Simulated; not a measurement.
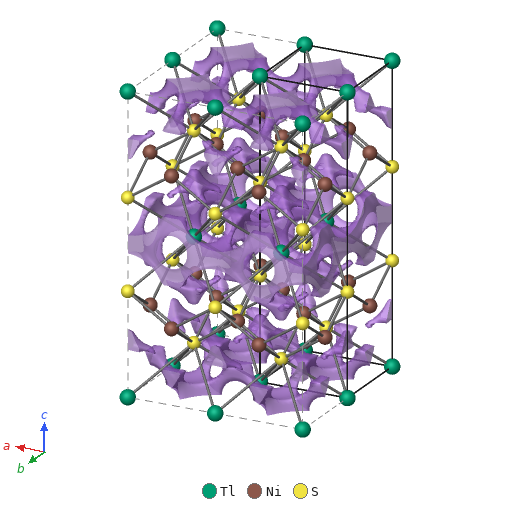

The purple surface encloses the points that the centre of a probe sphere of radius 0.50 Å can occupy in TlNi$_{2}$S$_{2}$ in space group I4/mmm, computed on a grid of about 0.16 Å (2×2×1 cells shown, view from a free direction; pale faces close the region where the box cuts it).

Atoms are hard spheres with covalent radii (Cordero): Tl 1.45 Å, Ni 1.24 Å, S 1.05 Å.

The cell is taken from the geometry relaxed with DFT PBE+D3(BJ), scalar-relativistic, plane waves, PAW.

```cif
data_structure
_symmetry_space_group_name_H-M 'I4/mmm'
_symmetry_Int_Tables_number 139
_cell_length_a 3.7548
_cell_length_b 3.7548
_cell_length_c 12.5266
_cell_angle_alpha 90.000
_cell_angle_beta 90.000
_cell_angle_gamma 90.000
_cell_volume 176.61
loop_
_atom_site_label
_atom_site_type_symbol
_atom_site_symmetry_multiplicity
_atom_site_Wyckoff_symbol
_atom_site_fract_x
_atom_site_fract_y
_atom_site_fract_z
_atom_site_occupancy
Tl1 Tl 2 a 0.00000 0.00000 0.00000 1
Ni1 Ni 4 d 0.00000 0.50000 0.25000 1
S1 S 4 e 0.00000 0.00000 0.34677 1
```

Q: Do these regions connect?

A: Where they connect, they form a two-dimensional network in layers parallel to (001).

Q: What share of the cell can the probe's centre reach?

A: About 7.7 % of the volume (14 Å³ of 176.6 Å³).

Q: Give the largest included and the largest free sphere.

A: The largest sphere that fits anywhere has a diameter of 1.84 Å; the largest that can travel through the crystal, about 1.3 Å.

Q: How does the connectivity change as the probe shrinks?

A: Below a radius of about 0.66 Å the space forms a two-dimensional network in layers parallel to (001). Below a radius of about 0.20 Å the space forms a three-dimensional network. These are grid estimates, good to about 0.05 Å.

The PBE+D3(BJ) cell relaxation behind this (5 atoms in its input) needed 2.9 min of wall time on one thread of Arm Neoverse V1. Launch command: `dft run input.yaml --threads 1 --pin off --max-ram 2560MiB --backend cpu --events-out ev --progress --plain --runs-dir out`. The host was shared, and the program was a development build.
